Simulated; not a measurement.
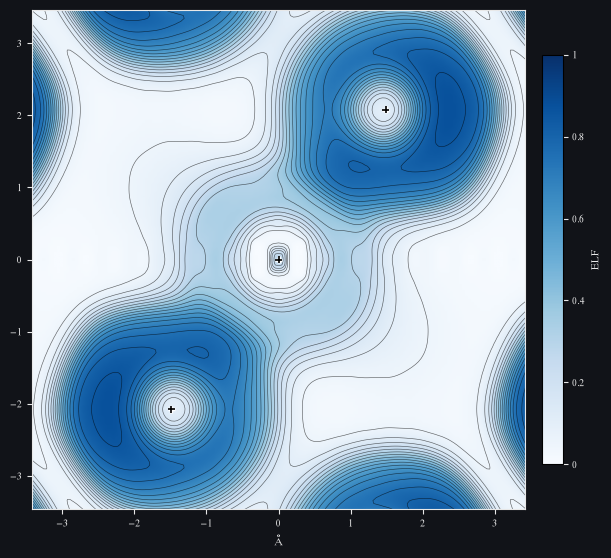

The ELF on a plane through atoms (crosses mark nuclei in the plane).

The calculation used DFT, PBE with spin-orbit coupling, plane waves, PAW.

Candidates:
A. RbLuS2, a = 3.98 Å, b = 3.98 Å, c = 22.91 Å, α = 90.00°, β = 90.00°, γ = 120.00°. Space group R-3m; started from the measured structure prototype, which need not be the ambient phase.
B. GeSe2, a = 3.60 Å, b = 3.60 Å, c = 6.15 Å, α = 90.00°, β = 90.00°, γ = 120.00°. Space group P-3m1; started from the 1T (CdI2) bulk prototype, which need not be the ambient phase; not relaxed (largest force 0.3 eV/Å); computed pressure about 3 GPa in this cell.

### Which system is this?

Candidate B: GeSe2 on the (110) plane of the conventional cell, which holds Ge and Se. Ge–Se (2.56 Å): the ELF is about 0.70 at the midpoint.

Cost: of two timed runs behind this (inputs of 3 to 4 atoms), the shorter took 71 s of wall time and the longer 1.9 min, on 2 threads of Arm Neoverse N1 (where recorded). Some hosts were shared, so the times are rough. The program was a development build.
